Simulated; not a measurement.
## Energy of GaP along a shift of atoms along one path

System: GaP (P1, 4 atoms in the cell).
Method: DFT PBE, scalar-relativistic, plane waves, PAW, no spin polarisation.

The 6 runs differ only in the geometry, by a shift of atoms along one path in a fixed cell. The shift s is measured from run 4: P4 moves along the Cartesian direction (0.71, 0.71, 0.00), and Ga1, Ga2 and P3 with it in fixed proportion. The structure derives from a Materials Project entry.

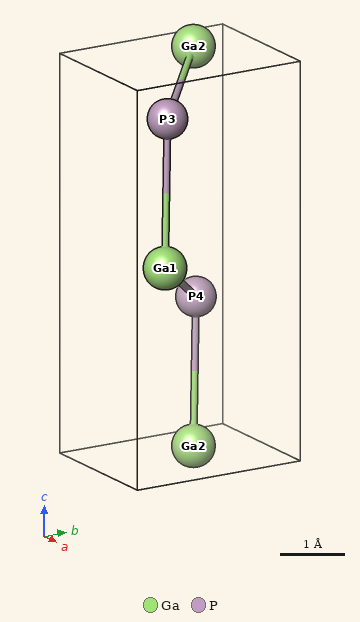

Figure 1. The structure of run 4 (ball-and-stick view of the cell of the calculation, seen slightly off an axis; atoms are numbered from 1 in the order of the input).

### Input of run 4
```yaml
crystal:
  lattice:
    - [3.8810974678, 0.0, 0.0]
    - [-1.9405487339, 3.3611290017, 0.0]
    - [0.0, 0.0, 6.3938253981]
  atoms:
    - { symbol: Ga, position: [0.6628366758, 0.3305295854, 0.4999503393] }
    - { symbol: Ga, position: [0.3295033424, 0.6638629187, 0.9999503393] }
    - { symbol: P, position: [0.6752881075, 0.3396446661, 0.8740496607] }
    - { symbol: P, position: [0.3419547742, 0.6729779994, 0.3740496607] }
basis:
  ecutwfc: 420
kpoints:
  mp_grid: { grid: [12, 12, 4] }
hamiltonian:
  xc: pbe
scf:
  occupations: { method: gaussian, width: 0.05 }
output:
  forces: true
  stress: true
  eigenvalues: true
```

Command:
```bash
dft run input.yaml --threads 2 --pin off --max-ram 5120MiB --backend cpu --events-out ev --progress --plain --runs-dir out
```

Lattice vectors (Å) and fractional positions of run 4:
```
   3.881097    0.000000    0.000000
  -1.940549    3.361129    0.000000
   0.000000    0.000000    6.393825
Ga  0.662837  0.330530  0.499950
Ga  0.329503  0.663863  0.999950
P   0.675288  0.339645  0.874050
P   0.341955  0.672978  0.374050
```

Run 5 differs from it as follows:
```diff
-    - { symbol: Ga, position: [0.6628366758, 0.3305295854, 0.4999503393] }
-    - { symbol: Ga, position: [0.3295033424, 0.6638629187, 0.9999503393] }
-    - { symbol: P, position: [0.6752881075, 0.3396446661, 0.8740496607] }
-    - { symbol: P, position: [0.3419547742, 0.6729779994, 0.3740496607] }
+    - { symbol: Ga, position: [0.6609216803, 0.3291277114, 0.4999503393] }
+    - { symbol: Ga, position: [0.327588347, 0.6624610448, 0.9999503393] }
+    - { symbol: P, position: [0.6795988279, 0.3428003324, 0.8740496607] }
+    - { symbol: P, position: [0.3462654946, 0.6761336657, 0.3740496607] }
```

### Results, with one run withheld

| run | shift s of P4 (Å) | free energy per atom, from the lowest run given (meV) | pressure (GPa) | gap on the mesh (eV) | force along the path (eV/Å) |
| --- | --- | --- | --- | --- | --- |
| 1 | −0.1500 | 70.10 | 1.02 | 1.01 | 4.774 |
| 2 | −0.0900 | 16.62 | 0.28 | 1.18 | 2.367 |
| 3 | −0.0150 | 0.00 | 0.05 | 1.28 | −0.590 |
| 4 | 0.0000 | 3.32 | 0.10 | 1.25 | −1.181 |
| 5 | 0.0150 | ? | ? | ? | ? |
| 6 | 0.0450 | 26.61 | 0.42 | 1.14 | −2.963 |

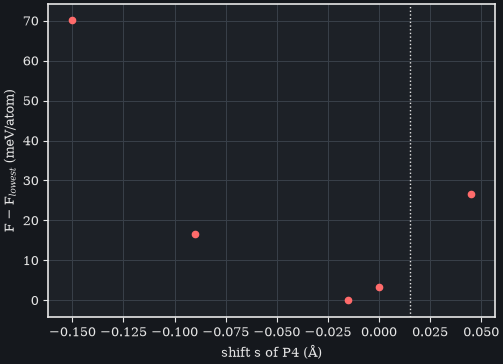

Figure 2. Free energy per atom of the runs given; the dotted line marks run 5.

What should run 5 give?

A cubic polynomial in the coordinate, fitted to the 5 runs given, misses them by at most 0.01 meV per atom. With x = s + 0.0420, it reads F = −0.4273 − 117.73 x + 4939.1 x² − 159.89 x³ (meV per atom). At run 5 it gives 8.88 meV per atom, and the run itself gives 8.86. The slope of the fit gives a force −dF/ds of −1.775 eV/Å along the path (summed over the atoms that move), and the printed forces give −1.773 eV/Å. The fit has its minimum at s = −0.0301 Å. The gap on the mesh lies between 1.01 eV (run 1) and 1.28 eV (run 3); run 5 has 1.22 eV. These are gaps of this functional on this mesh, which can miss the band edges; they aren't the measured gap.

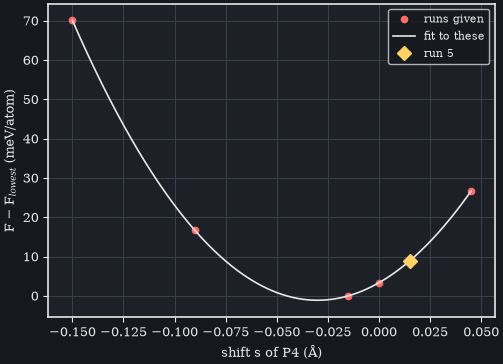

Figure 3. The fit and the withheld run.

### Output, shortened to warnings, some set-up lines, iterations and results (run 5)
```
Basis set: ecut = 420 eV, 1665 PW (Γ), exchange–correlation on 54×54×90 points (8 copies of the dense FFT grid, shifted against one another)
Symmetry: 1 space group operations
k-points: 292 of 576 (time reversal used)
Initial density: superposition of atomic densities (neutral atoms: chi_scale 0, normalization atom), corrected by the library's trained network
[...]
SCF iter   1: F=—  HF=-9079.045754 eV  |F-HF|=—  |Δ(HF+E_count)|=         —  Δρ=1.42e-3  dr2=2.53e-3  ethr=1.77e-3  ⟨swp⟩=6.2  Hψ=32423  notcnv=0
SCF iter   2: F=—  HF=-9079.042647 eV  |F-HF|=—  |Δ(HF+E_count)|=   3.11e-3  Δρ=9.05e-4  dr2=5.69e-4  ethr=7.02e-6  ⟨swp⟩=2.7  Hψ=14682  notcnv=0
SCF iter   3: F=—  HF=-9079.042532 eV  |F-HF|=—  |Δ(HF+E_count)|=   1.14e-4  Δρ=3.61e-4  dr2=1.63e-4  ethr=1.58e-6  ⟨swp⟩=2.0  Hψ=9369  notcnv=0
SCF iter   4: F=—  HF=-9079.042591 eV  |F-HF|=—  |Δ(HF+E_count)|=   5.90e-5  Δρ=1.81e-4  dr2=4.27e-5  ethr=4.54e-7  ⟨swp⟩=2.0  Hψ=7604  notcnv=0
SCF iter   5: F=—  HF=-9079.042617 eV  |F-HF|=—  |Δ(HF+E_count)|=   2.56e-5  Δρ=6.52e-5  dr2=3.99e-6  ethr=1.19e-7  ⟨swp⟩=2.0  Hψ=8870  notcnv=0
SCF iter   6: F=-9079.042620 eV  HF=-9079.042620 eV  |F-HF|=3.54e-8  |Δ(HF+E_count)|=   3.12e-6  Δρ=8.17e-6  dr2=7.55e-8  ethr=2.78e-10  ⟨swp⟩=5.4  Hψ=38107  notcnv=0
SCF 1 converged in 6 iterations: F = -9079.042620 eV  dr2 = 7.55e-8
SCF converged after 6 iterations
Free energy (F): -9079.042620 eV
Harris-Foulkes:  -9079.042620 eV  (|F-HF|=3.54e-8)
Internal energy: -9079.042620 eV  (E = F + TS)
E sigma→0 (E₀):  -9079.042620 eV
Fermi energy:    7.481752 eV
--- Per-component energies (eV) ---
  E_band       = -127.604216
  E_kinetic    = 370.868740
  E_local      = -4446.217396  (includes V_loc(G=0)·N_el)
  E_nonlocal   = 917.728453
  E_hartree    = 2052.849205
  E_xc         = -260.636027
  E_vxc        = -236.841709  (∫ρ·V_xc dr)
  E_paw        = -5117.178265  (= ΣΔE_a)
  E_vpaw       = -838.836994  (= ΣTr[D̂ρ^β])
  E_aug_tail   = -0.000213  (compensation charges beyond the density's cutoff)
  E_ewald      = -2596.457117
  E_smearing   = -0.000000  (= −TS)
  E_closure    = -0.000000  (closes the sum)
  Σ components = -9079.042620   (vs F -9079.042620, Δ=0.00e0)
--- Forces (eV/Å), atoms counted from 1 ---
  atom   1  Ga     0.38882370     0.43395905     0.03306735
  atom   2  Ga     0.47916467     0.43401634     0.03567561
  atom   3  P     -0.48246495    -0.43401660    -0.03550326
  atom   4  P     -0.38553269    -0.43396802    -0.03325807
  max |Σ_I F_I| component: 1.84e-5 eV/Å
--- Stress (GPa, compression-positive) ---
        0.229211       0.088839       0.807103
        0.088839       0.228301       0.807084
        0.807103       0.807084       0.068339
  P = ⅓ Tr σ = 0.1753 GPa (1.753 kbar)
```

Cost: 6 timed runs behind this (PBE single point; inputs of 4 atoms) needed 38 to 47 s of wall time each (median 43 s), on 2 threads of Intel Xeon at 2.5 GHz (Skylake/Cascade Lake). The hosts were shared, so the times are rough. The program was a development build.
